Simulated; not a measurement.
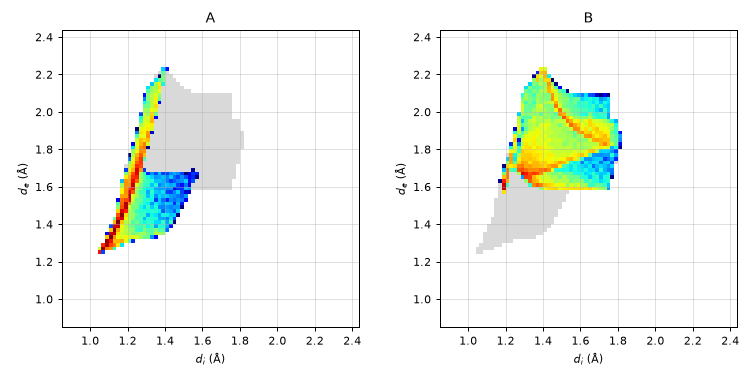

Fingerprint plots of the Hirshfeld surface computed for one PO$_{4}$ unit (covalently bonded non-metal atoms) in YPO₄ (I4_1/amd, No. 141), each panel colouring one kind of contact over the whole plot in grey. The kinds are O···O, O···Y, in shuffled order.

The surface is where the fragment's share of the procrystal density (the sum of the densities of spherically averaged neutral Hartree-Fock atoms) equals one half. d_i and d_e are the distances from the surface to the nearest nucleus inside and outside. From Rb on the atoms have core potentials, so only their outer electrons count.

The cell is taken from coordinates from a relaxation with the program, DFT PBEsol, scalar-relativistic, plane waves, PAW.

```xyz
24
Lattice="6.8910 0.0000 0.0000 0.0000 6.8910 0.0000 0.0000 0.0000 6.0012" Properties=species:S:1:pos:R:3 pbc="T T T"
Y     0.0000    3.4455    1.5003
Y     0.0000    0.0000    0.0000
P     0.0000    0.0000    3.0006
P     3.4455    0.0000    1.5003
O     3.4455    2.2365    5.0337
O     4.6545    0.0000    0.5328
O     0.0000    1.2090    2.0331
O     2.2365    0.0000    0.5328
O     3.4455    1.2090    2.4679
O     1.2090    0.0000    3.9682
O     3.4455    5.6819    2.4679
O     2.2365    3.4455    0.9676
Y     3.4455    0.0000    4.5009
Y     3.4455    3.4455    3.0006
P     3.4455    3.4455    0.0000
P     0.0000    3.4455    4.5009
O     0.0000    5.6819    2.0331
O     1.2090    3.4455    3.5334
O     3.4455    4.6545    5.0337
O     5.6819    3.4455    3.5334
O     0.0000    4.6545    5.4685
O     4.6545    3.4455    0.9676
O     0.0000    2.2365    5.4685
O     5.6819    0.0000    3.9682
```

### Which panel shows which contact, and what share of the surface does each take?

A: O···Y, 41 % of the area, smallest d_i + d_e about 2.3 Å. B: O···O, 57 % of the area, smallest d_i + d_e about 2.8 Å.

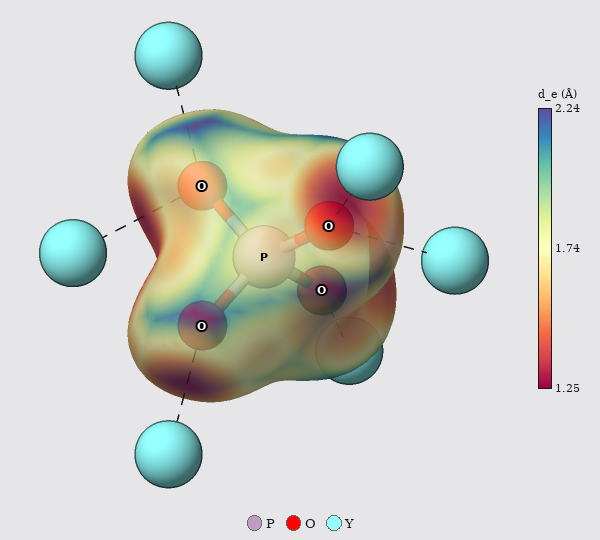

Hirshfeld surface computed for one PO$_{4}$ unit (covalently bonded non-metal atoms) in YPO4 (I4_1/amd, No. 141), coloured by d_e. Dashed lines lead to the closest neighbours outside.

Timing: the PBEsol elastic-constant run behind this (12 atoms in its input) needed 2 min on 4 threads of Intel Xeon 6975P-C (Granite Rapids), with a peak memory of 0.87 GiB. Command: `dft run input.yaml --threads 4 --pin off --max-ram 12288MiB --backend cpu --events-out ev --progress --plain --runs-dir out`. The host was shared, so the time is rough. The program was a development build.
